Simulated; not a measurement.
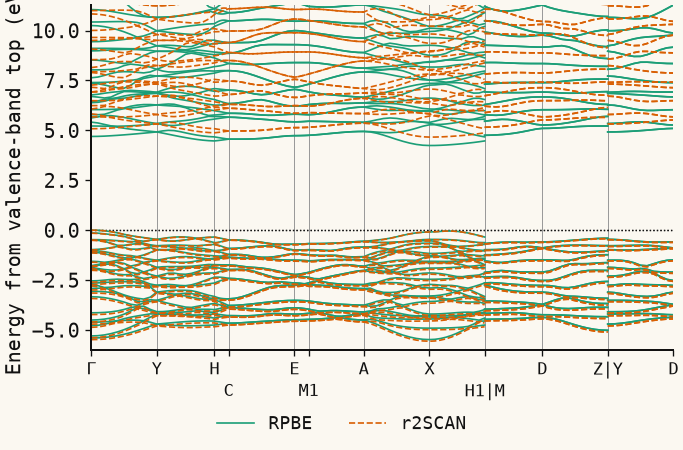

Band structures of monoclinic HfO2, space group P2_1/c, 12 atoms in the cell (a = 5.12 Å, b = 5.19 Å, c = 5.28 Å, α = 90.00°, β = 99.35°, γ = 90.00°), by two methods on the same cell. Each is counted from its own valence-band top.

> What changes from one method to the other?

RPBE gives a gap of 4.24 eV along the path and r2SCAN gives a gap of 4.66 eV along the path. Over the top 3 filled bands the two differ by 0.02 eV on average.

Settings. RPBE: built-in PAW, no spin polarisation, no spin-orbit coupling, 5×5×5 k mesh, 420 eV cutoff, Fermi-Dirac smearing of 0.05 eV. r2SCAN: built-in PAW, no spin polarisation, no spin-orbit coupling, 5×5×5 k mesh, 500 eV cutoff, Fermi-Dirac smearing of 0.05 eV.

In reduced coordinates of the cell that was run, Y is (0, 0, 0.5), H is (−0.433, 0, 0.573), C is (−0.5, 0, 0.5), E is (−0.5, 0.5, 0.5), M1 is (−0.567, 0.5, 0.427), A is (−0.5, 0.5, 0), X is (−0.5, 0, 0), H1 is (−0.567, 0, 0.427), M is (−0.433, 0.5, 0.573), D is (0, 0.5, 0.5) and Z is (0, 0.5, 0). The cell is at 11 GPa in RPBE and 0 GPa in r2SCAN. Spin-orbit coupling is left out, which matters for Hf. The PAW data sets were made with another functional. LDA, GGA and most meta-GGA functionals understate gaps.

Wall times with 12 atoms in the input: r2SCAN band structure, 25 s on 2 threads of AMD EPYC 9B45 (Zen 5); RPBE band structure, 59 s on 4 threads of Intel Xeon at 2.5 GHz (Skylake/Cascade Lake). This isn't a like-for-like benchmark. The hosts were shared, and the program was a development build.
